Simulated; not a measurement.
CuCl

```
CELL_PARAMETERS angstrom
3.84562 0.00000 0.00000
-1.92281 3.33041 0.00000
0.00000 0.00000 6.32271
ATOMIC_POSITIONS crystal
Cu 0.33333 0.66667 0.00640
Cu 0.66667 0.33333 0.50640
Cl 0.33333 0.66667 0.37860
Cl 0.66667 0.33333 0.87860
```

Space group P6₃mc; started from the measured structure prototype, which need not be the ambient phase; computed without spin polarisation.

Computed with DFT, HSE06, plane waves, PAW.

Q: Predict the valence pseudo-density and electron localisation function between the atoms.

A: Cu–Cl (2.35 Å): the density is about 0.41 e/Å³ at the midpoint; the ELF peaks at about 0.90 in the valence shell of Cl, 0.8 Å from its nucleus, and is about 0.35 at the midpoint.

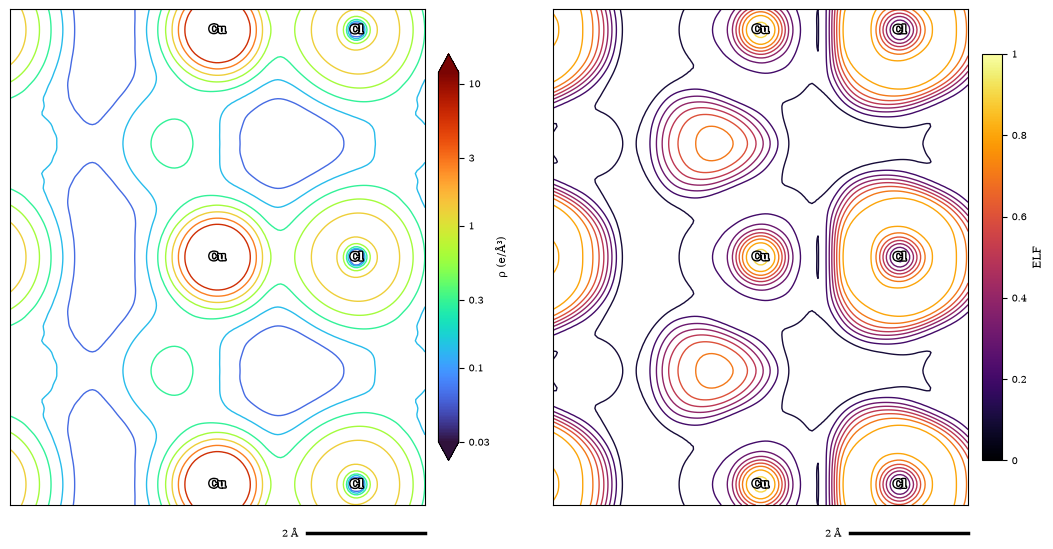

Computed valence pseudo-density and electron localisation function on the (11̄0) plane of the conventional cell, in this order. 

Core electrons are frozen (PAW), and the valence fields are smoothed inside the atomic spheres.

Run time: the HSE06 relaxation behind this (4 atoms in its input) took 11 min of wall time on 2 threads (processor not recorded). Launch command: `dft run input.yaml --threads 2 --pin off --max-ram 2211MiB --backend cpu --events-out ev --progress --plain --runs-dir out`. The program was a development build.
